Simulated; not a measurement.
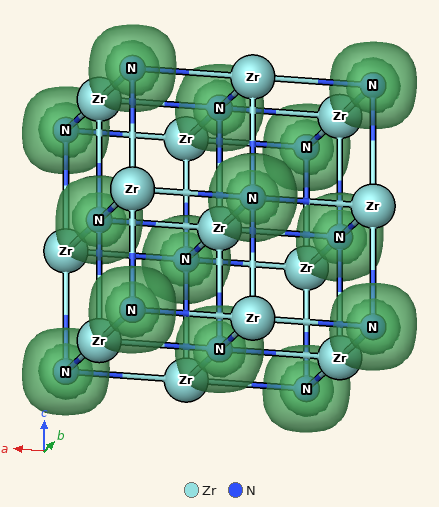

The picture shows: ZrN. Isosurface of the ELF at 0.75 (green), seen at an oblique angle. Core shells and regions of very low density are left out. Sticks mark near contacts.

Space group Fm-3m; computed pressure about 5 GPa in this cell.

The calculation used an electronic-structure code, the program Kohn-Sham DFT of a periodic cell, PBE, DFT+U, built-in PAW small core.

In a PAW calculation such maps are meaningful between the atoms, not at the nuclei.

Input

```
crystal:
  lattice: { a: 4.6, b: 4.6, c: 4.6, alpha: 90.0, beta: 90.0, gamma: 90.0 }
  space_group: 225
  reduce_to_primitive: true
  atoms:
    - { symbol: Zr, wyckoff: "4b", position: [0.5, 0.0, 0.0] }
    - { symbol: "N", wyckoff: "4a", position: [0.0, 0.0, 0.0] }
hamiltonian:
  xc: pbe
  pseudopotentials: { kind: paw, core: small }
  hubbard: { sites: [{ species: Zr, l: d, u_eff: 4.5 }], double_counting: fll }
kpoints:
  mp_grid: { grid: [10, 10, 10] }
scf:
  occupations: { method: tetrahedron }
output:
  forces: true
  stress: true
  write_density: true
  write_potential: true
  elf: true
  volumetric_format: npy
```

Launched as:

```sh
dft run input.yaml --threads 1 --pin off --max-ram 2560MiB --backend cpu --events-out ev --progress --plain --runs-dir out
```

Below, planes, directions and counts refer to the conventional cell (a = 4.60 Å, b = 4.60 Å, c = 4.60 Å, α = 90.00°, β = 90.00°, γ = 90.00°).

Question: Describe the localisation domains.

Answer: The ELF exceeds this value in four regions wrapped around N (the valence shell of each), counted in one cell of 8 atoms. Any copies at cell faces, edges or corners count once. Along the contacts the grid gives the following. Zr–N (2.30 Å): the ELF peaks at about 0.80 in the valence shell of N, 0.7 Å from its nucleus, and drops to about 0.15 between the two atoms: no shared electron pair shows on this line.

Timing: the run behind this (2 atoms in its input) took 2.8 s of wall time on one thread of Arm Neoverse V1, with a peak memory of 0.29 GiB. The host was shared with other jobs. The program was a development build.
